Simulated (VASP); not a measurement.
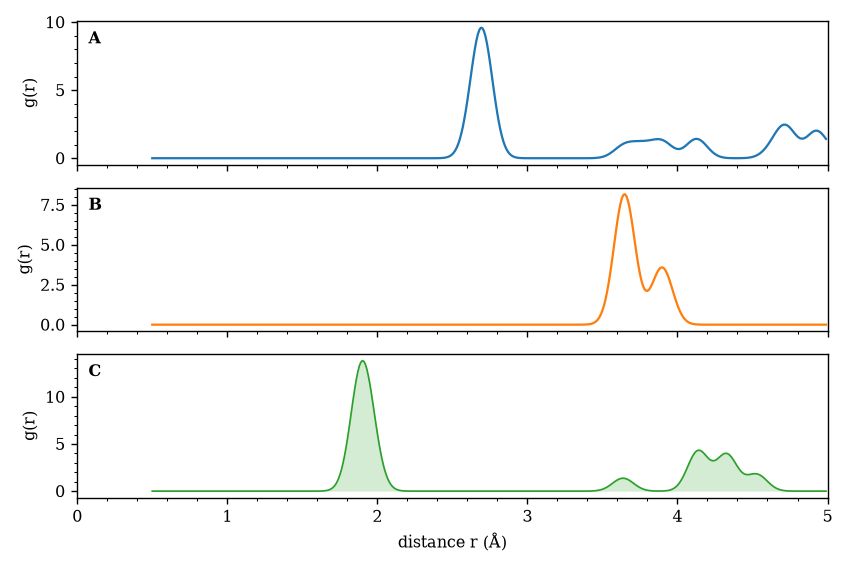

Element-resolved g(r), computed from the atomic positions of WO₃, each distance broadened by a Gaussian of σ = 0.07 Å. Structure used: an entry of the Crystallography Open Database, as set up for an electronic-structure calculation.

```yaml
crystal:
  lattice:
    - [7.29800, 0.00000, 0.00000]
    - [-3.64900, 6.32025, 0.00000]
    - [0.00000, 0.00000, 3.89900]
  atoms:
    - { symbol: W, position: [0.00000, 0.50000, 0.00000] }
    - { symbol: W, position: [0.50000, 0.50000, 0.00000] }
    - { symbol: W, position: [0.50000, 0.00000, 0.00000] }
    - { symbol: O, position: [0.42400, 0.21200, 0.00000] }
    - { symbol: O, position: [0.21200, 0.78800, 0.00000] }
    - { symbol: O, position: [0.78800, 0.57600, 0.00000] }
    - { symbol: O, position: [0.57600, 0.78800, 0.00000] }
    - { symbol: O, position: [0.78800, 0.21200, 0.00000] }
    - { symbol: O, position: [0.21200, 0.42400, 0.00000] }
    - { symbol: O, position: [0.00000, 0.50000, 0.50000] }
    - { symbol: O, position: [0.50000, 0.50000, 0.50000] }
    - { symbol: O, position: [0.50000, 0.00000, 0.50000] }
```

**The panels are unlabelled. Name the pair for each.**

panel A is O–O (first distance 2.66–2.68 Å); panel B is W–W (first distance 3.65 Å); panel C is W–O (first distance 1.89 Å).

**Give the first two coordination shells of each pair (distances closer than 0.12 Å counted as one shell; neighbours averaged over all atoms of the first element).**

| pair | first shell (Å) | neighbours in it | second shell (Å) | neighbours in the second |
| --- | --- | --- | --- | --- |
| O–O | 2.66–2.71 | 8 O per O | 3.65 | 1.33 |
| W–W | 3.65 | 4 W per W | 3.90 | 2 |
| W–O | 1.89–1.95 | 6 O per W | 3.64 | 2 |

Cost: the PBE single point behind this (12 atoms in its input) took 3.6 min of wall time on one MPI rank of Intel Xeon Platinum 8259CL (Skylake/Cascade Lake). Command: `mpirun -np 1 vasp_std > vasp.out`. The host was shared, so the time is rough.
